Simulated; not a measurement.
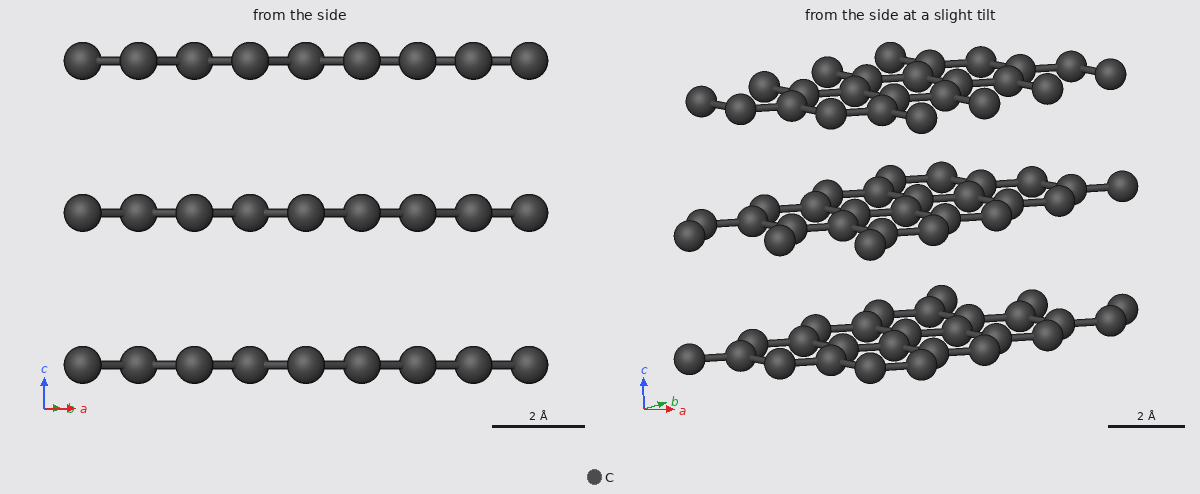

A ball-and-stick picture of a periodic slab, seen from the side and from the side at a slight tilt. The surface normal points up in side views; the vacuum is left out. 3×4 cells are drawn in the plane, with atoms at the edges repeated.

The cell holds 6 C.

Question: How far does the slab extend along the normal?

Answer: About 7 Å from the lowest to the highest atom.

Question: Write the layer sequence, upper face first.

Answer: Three planes: C / C / C.

Question: What is bonded to what?

Answer: The neighbours of C are three C in a trigonal planar arrangement at about 1.4 Å. The contacts within bonding distance build C layers parallel to the surface.

It goes back to a structure listed in the Materials Project. The crystal was then opened or pressed together across a cut. An electronic-structure calculation with the program was run on it.

The LDA single point behind this (6 atoms in its input) took 12 s (wall time) on 2 threads of Intel Xeon at 2.5 GHz (Skylake/Cascade Lake), with a peak memory of 0.41 GiB. The host was shared, and the program was a development build.
